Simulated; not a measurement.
VW11S24 (cell with a defect)

The calculation's input:

```
crystal:
  lattice:
    - [0.0, -10.9455796992, 0.0]
    - [9.4791500786, 5.4727898496, 0.0]
    - [0.0, 0.0, 16.939467204]
  atoms:
    - { symbol: V, position: [0.6682184015, 0.1726290997, -0.0028769352], spin: 2.0 }
    - { symbol: W, position: [0.3333333333, 1.0, 0.0] }
    - { symbol: W, position: [0.5, 0.3333333333, 0.0] }
    - { symbol: W, position: [0.1666666667, 0.1666666667, 0.0] }
    - { symbol: W, position: [0.8333333333, 0.0, 0.0] }
    - { symbol: W, position: [0.6666666667, 0.6666666667, 0.0] }
    - { symbol: W, position: [0.3333333333, 0.5, 0.0] }
    - { symbol: W, position: [0.0, 0.3333333333, 0.0] }
    - { symbol: W, position: [0.5, 0.8333333333, 0.0] }
    - { symbol: W, position: [0.1666666667, 0.6666666667, 0.0] }
    - { symbol: W, position: [0.8333333333, 0.5, 0.0] }
    - { symbol: W, position: [0.0, 0.8333333333, 0.0] }
    - { symbol: S, position: [0.8380779919, 0.3398546622, 0.9052100986] }
    - { symbol: S, position: [0.5052532881, 0.161602251, 0.9079396624] }
    - { symbol: S, position: [0.6666666667, 0.5, 0.9069626206] }
    - { symbol: S, position: [0.3333333333, 0.3333333333, 0.9069626206] }
    - { symbol: S, position: [0.0, 0.1666666667, 0.9069626206] }
    - { symbol: S, position: [0.8333333333, 0.8333333333, 0.9069626206] }
    - { symbol: S, position: [0.5, 0.6666666667, 0.9069626206] }
    - { symbol: S, position: [0.1666666667, 0.5, 0.9069626206] }
    - { symbol: S, position: [0.6612986911, 0.0026070066, 0.9068900457] }
    - { symbol: S, position: [0.3333333333, 0.8333333333, 0.9069626206] }
    - { symbol: S, position: [0.0, 0.6666666667, 0.9069626206] }
    - { symbol: S, position: [0.1666666667, 0.0, 0.9069626206] }
    - { symbol: S, position: [0.8226723384, 0.3216835497, 0.0959612681] }
    - { symbol: S, position: [0.5000436044, 0.1676224932, 0.0908657033] }
    - { symbol: S, position: [0.6666666667, 0.5, 0.0930373794] }
    - { symbol: S, position: [0.3333333333, 0.3333333333, 0.0930373794] }
    - { symbol: S, position: [0.0, 0.1666666667, 0.0930373794] }
    - { symbol: S, position: [0.8333333333, 0.8333333333, 0.0930373794] }
    - { symbol: S, position: [0.5, 0.6666666667, 0.0930373794] }
    - { symbol: S, position: [0.1666666667, 0.5, 0.0930373794] }
    - { symbol: S, position: [0.6721770071, 0.010233183, 0.0863488722] }
    - { symbol: S, position: [0.3333333333, 0.8333333333, 0.0930373794] }
    - { symbol: S, position: [0.0, 0.6666666667, 0.0930373794] }
    - { symbol: S, position: [0.1666666667, 0.0, 0.0930373794] }
  host:
    lattice:
      - [3.1597166929, 0.0, 0.0]
      - [-1.5798583464, 2.7363949248, 0.0]
      - [0.0, 0.0, 16.939467204]
    atoms:
      - { symbol: W, position: [0.3333333333, 0.6666666667, 0.0] }
      - { symbol: S, position: [0.6666666667, 0.3333333333, 0.9069626206] }
      - { symbol: S, position: [0.6666666667, 0.3333333333, 0.0930373794] }
basis:
  ecutwfc: 420
  xc_grid: 2
kpoints:
  mp_grid: { grid: [2, 2, 2], shift: [0.0, 0.0, 0.0] }
hamiltonian:
  xc: pbe
  dispersion: d3bj
scf:
  occupations: { method: gaussian, width: 0.01 }
output:
  forces: true
  stress: false
  eigenvalues: true
  populations: true
  charged_corrections:
    defect_position: [0.66666667, 0.16666667, 0.0]
    epsilon: [[5.6102, 0.0, 0.0], [0.0, 5.6102, 0.0], [0.0, 0.0, 1.4325]]
  write_density: true
  write_potential: true
  elf: true
  volumetric_format: npy
magnetization:
  spin_polarized: true
relax:
  adjacent_minimum: "off"
  f_tol: 0.025
  max_steps: 45
```

Command:

```sh
dft run input.yaml --threads 4 --pin off --max-ram 10240MiB --backend cpu --events-out ev --progress --plain --runs-dir out
```

The fields are those of the run's last geometry, not of the input's.

The program warned that a starting moment wasn't kept; spin-polarised, but the moments vanished.

Level of theory: DFT PBE+D3(BJ), scalar-relativistic, plane waves, PAW.

Question: Predict the valence pseudo-density and electron localisation function between the atoms.

Answer: V–S (2.36 Å): ρ at the midpoint is about 0.53 e/Å³; the ELF peaks at about 0.85 in the valence shell of S, 0.8 Å from its nucleus, and is about 0.55 at the midpoint.
W–S (2.41 Å): the density is about 0.62 e/Å³ at the midpoint; the ELF peaks at about 0.85 in the valence shell of S, 0.8 Å from its nucleus, and is about 0.50 at the midpoint.

Question: Does the calculation make it a metal, or give it a gap?

Answer: It has no gap at the Fermi level at this level of theory.

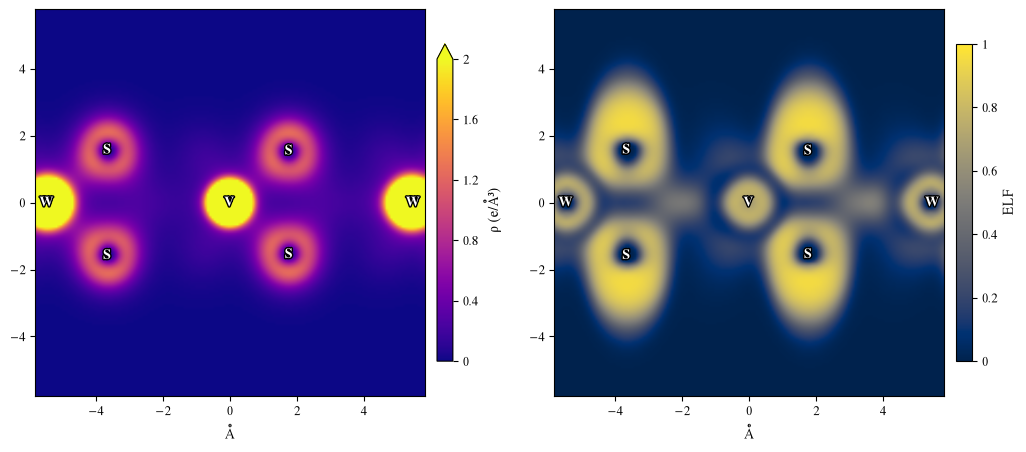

Computed valence pseudo-density and electron localisation function on the (11̄0) plane of the calculation cell, a cut from vacuum to vacuum, in this order. 

In a PAW calculation such maps are meaningful between the atoms, not at the nuclei.

Timing: the PBE+D3(BJ) relaxation behind this (36 atoms in its input) needed 4.6 min of wall time on 4 threads of AMD EPYC 9R45 (Zen 5), with a peak memory of 8.2 GiB. The machine was shared with other jobs. The program was a development build.
